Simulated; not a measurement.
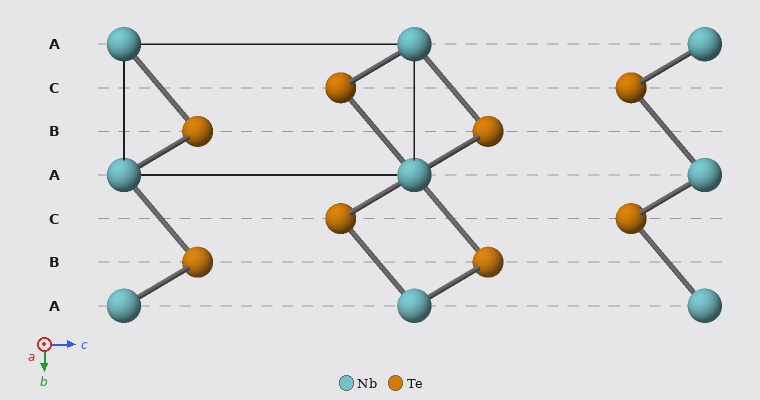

Projection along an edge of the hexagonal mesh, stacking direction c to the right. The dashed lines mark the three columns A (0, 0), B (1/3, 2/3) and C (2/3, 1/3). The sequence starts with the first layer at or above the cell's origin.

NbTe2 (space group P-3m1, No. 164). Coordinates: the end point of a relaxation with DFT r2SCAN, scalar-relativistic, plane waves, PAW.

Read off the stacking sequence over one period.

Nb(A) – Te(B) – Te(C) (three layers in 7.14 Å).

How are the Te layers alone stacked?

Te layers alone: BC, the hexagonal close-packed type.

Which positions between or in the Te layers do the other atoms fill?

Nb: one octahedral site, counted in one hexagonal cell. One of the two gaps between Te layers is empty, 3.52 Å wide.

What short polytype symbol fits?

Polytype symbol 1T, the symbol of a layered MX2 polytype (number of slabs in the repeat and lattice).

Heights of the layers:

```csv
layer,atoms (column),height (Å),to next (Å)
1,Nb(A),0.00,1.81
2,Te(B),1.81,3.52
3,Te(C),5.33,1.81
```

The r2SCAN cell relaxation behind this (3 atoms in its input) took 18 min of wall time on one thread of Arm Neoverse V1. Command: `dft run input.yaml --threads 1 --pin off --max-ram 2560MiB --backend cpu --events-out ev --progress --plain --runs-dir out`. The host was shared, and the program was a development build.
